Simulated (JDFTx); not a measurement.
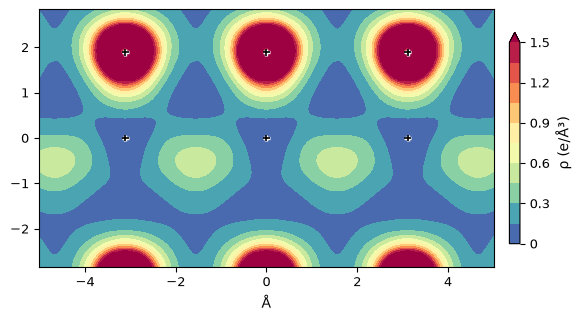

The valence electron density on a plane through atoms (crosses mark nuclei in the plane).

These are results of Kohn-Sham DFT of a periodic cell, PBEsol, PseudoDojo-SR-PBEsol-0.4.1-standard (JDFTx), not measurements.

Candidates:
A. AlN, a = 3.11 Å, b = 3.11 Å, c = 4.98 Å, α = 90.00°, β = 90.00°, γ = 120.00°. Space group P6₃mc.
B. BaTe, a = 6.82 Å, b = 6.82 Å, c = 6.82 Å, α = 90.00°, β = 90.00°, γ = 90.00°. Space group Fm-3m; computed pressure about 2 GPa in this cell.
C. LiBr, a = 5.50 Å, b = 5.50 Å, c = 5.50 Å, α = 90.00°, β = 90.00°, γ = 90.00°. Space group Fm-3m.

> Which system is this?

Candidate A: AlN on the (100) plane of the conventional cell, which holds Al and N. Al–N (1.89 Å): the density is about 0.67 e/Å³ at the midpoint.

Run times: 3 timed runs behind this (inputs of 2 to 4 atoms) took 38 s to 2.8 min of wall time each, on 1 to 2 threads of Arm Neoverse V1 or Arm Neoverse V2. The hosts were shared with other jobs.
